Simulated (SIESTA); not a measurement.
# Energy of Ti$_{2}$Pd along an even scaling of the cell

System: Ti$_{2}$Pd (I4/mmm, 3 atoms in the cell).
Method: Kohn-Sham DFT of a periodic cell, LDA, PseudoDojo 0.4 standard, converted to PSML, no spin polarisation (SIESTA 5.4.2).

The 7 runs differ only in the geometry, by an even scaling of the cell at fixed fractional positions. The structure derives from an entry of the Crystallography Open Database.

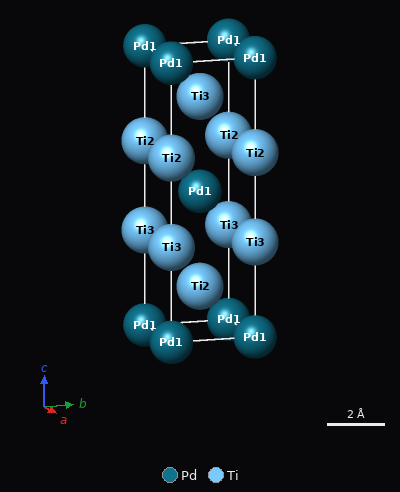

Figure 1. The structure of run 4 (spheres-only view of the cell 2 times as large as that of the calculation, set on its symmetry axes, seen slightly off an axis; atoms are numbered from 1 in the order of the input). An atom can appear more than once, as a periodic image.

## Input of run 4
```
SystemName                      Ti2Pd
SystemLabel                     Ti2Pd
NumberOfSpecies                 2
NumberOfAtoms                   3
%block ChemicalSpeciesLabel
  1  46 Pd
  2  22 Ti
%endblock ChemicalSpeciesLabel

LatticeConstant                 1.0 Ang
%block LatticeVectors
    -1.5450000000     1.5450000000     5.0270000000
     1.5450000000    -1.5450000000     5.0270000000
     1.5450000000     1.5450000000    -5.0270000000
%endblock LatticeVectors
AtomicCoordinatesFormat         Fractional
%block AtomicCoordinatesAndAtomicSpecies
     0.0000000000     0.0000000000     0.0000000000  1  Pd
     0.6600000000     0.6600000000     0.0000000000  2  Ti
     0.3400000000     0.3400000000     0.0000000000  2  Ti
%endblock AtomicCoordinatesAndAtomicSpecies

%block kgrid.MonkhorstPack
   12   0   0  0.0
    0  12   0  0.0
    0   0  12  0.0
%endblock kgrid.MonkhorstPack
XC.Functional                   LDA
XC.Authors                      PW92
PAO.BasisSize                   DZP
PAO.EnergyShift                 0.003 Ry
Mesh.Cutoff                     800 Ry
OccupationFunction              FD
ElectronicTemperature           0.05 eV
MaxSCFIterations                120
SCF.MustConverge                false
SCF.Mixer.Method                Pulay
SCF.Mixer.Weight                0.25
SCF.Mixer.History               8
SCF.DM.Tolerance                5.0e-05
SCF.H.Tolerance                 1.0e-03 eV
WriteForces                     true
Charge.Mulliken                 end
%block PAO.Basis
  Pd 5
  n=4 0 2
    2.827 0.000
  n=5 0 2
    8.463 0.000
  n=4 1 2
    3.241 0.000
  n=5 1 1
    8.463
  n=4 2 2
    5.842 0.000
  Ti 5
  n=3 0 2
    3.157 0.000
  n=4 0 2
    8.686 0.000
  n=3 1 2
    3.575 0.000
  n=4 1 1
    8.686
  n=3 2 2
    6.229 0.000
%endblock PAO.Basis
```

Command:
```bash
siesta Ti2Pd.fdf > Ti2Pd.out 2>&1
```

Run 6 differs from it as follows:
```diff
-    -1.5450000000     1.5450000000     5.0270000000
-     1.5450000000    -1.5450000000     5.0270000000
-     1.5450000000     1.5450000000    -5.0270000000
+    -1.5653312789     1.5653312789     5.0931523230
+     1.5653312789    -1.5653312789     5.0931523230
+     1.5653312789     1.5653312789    -5.0931523230
```

## Results, with one run withheld

```tsv
run	volume per atom (Å³)	free energy per atom, from the lowest run given (meV)	pressure (GPa)
1	15.039	0.52	2.13
2	15.359	0.00	−1.53
3	15.679	6.41	−4.83
4	15.999	19.05	−7.76
5	16.319	37.20	−10.36
6	16.639	?	?
7	16.959	87.78	−14.79
```

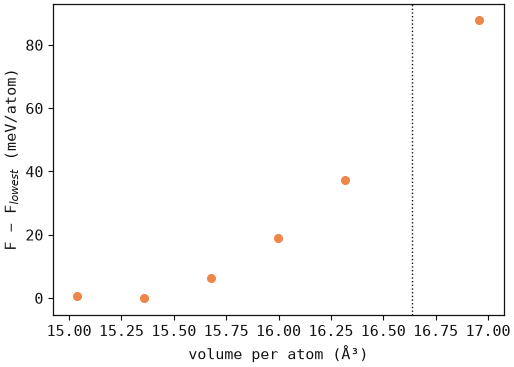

Figure 2. Free energy per atom of the runs given; the dotted line marks run 6.

Fit the runs given and predict run 6.

A cubic polynomial in V^(−2/3) (the Birch–Murnaghan form), fitted to the 6 runs given, misses them by at most 0.01 meV per atom. With x = V^(−2/3) − 0.15834 Å⁻², it reads F = 13.31 − 6221.6 x + 6.874e+05 x² + 9.8435e+05 x³ (meV per atom). At run 6 it gives 60.29 meV per atom, and the run itself gives 60.27. The slope of the fit gives a pressure −dF/dV of −12.70 GPa there, and the run prints −12.70 GPa. The fit has its minimum at 15.221 Å³ per atom, where V d²F/dV² gives 174 GPa. Cell shape and fractional positions are held, so this is the stiffness under even scaling; the relaxed bulk modulus wasn't computed.

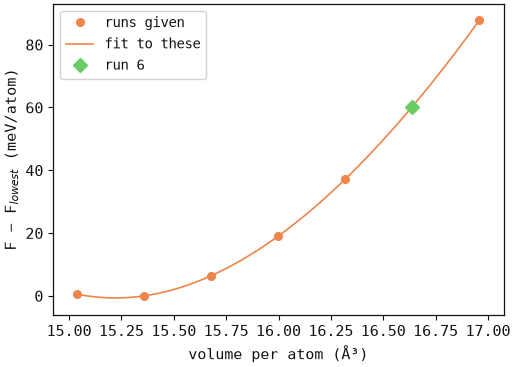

Figure 3. The fit and the withheld run.

## Some lines of the output (run 6)
```
[...]
outcell: Cell volume (Ang**3)        :     49.9182
stepf: Fermi-Dirac step function
siesta: Etot    =     -6899.360302
siesta: FreeEng =     -6899.379734
        iscf     Eharris(eV)        E_KS(eV)     FreeEng(eV)     dDmax    Ef(eV) dHmax(eV)
siesta: E_KS(eV) =            -6902.6667
siesta: E_KS - E_eggbox =     -6902.6667
siesta: Etot    =     -6902.666686
siesta: FreeEng =     -6902.685563
siesta:         Fermi =      -6.934903
siesta: Cell volume =         49.918231 Ang**3
    Orbital volume contribution        =           4.323295 eV
```

Notes: Points of doubt noted for this run: mulliken charges of long orbitals. With a small basis of atomic orbitals these values can differ much from converged plane-wave results.

Time and hardware: 7 timed runs behind this (LDA single point; inputs of 3 atoms) took 3.4 to 4.1 min of wall time each (median 3.6 min), on one thread of Arm Neoverse V2. The hosts were shared with other jobs.
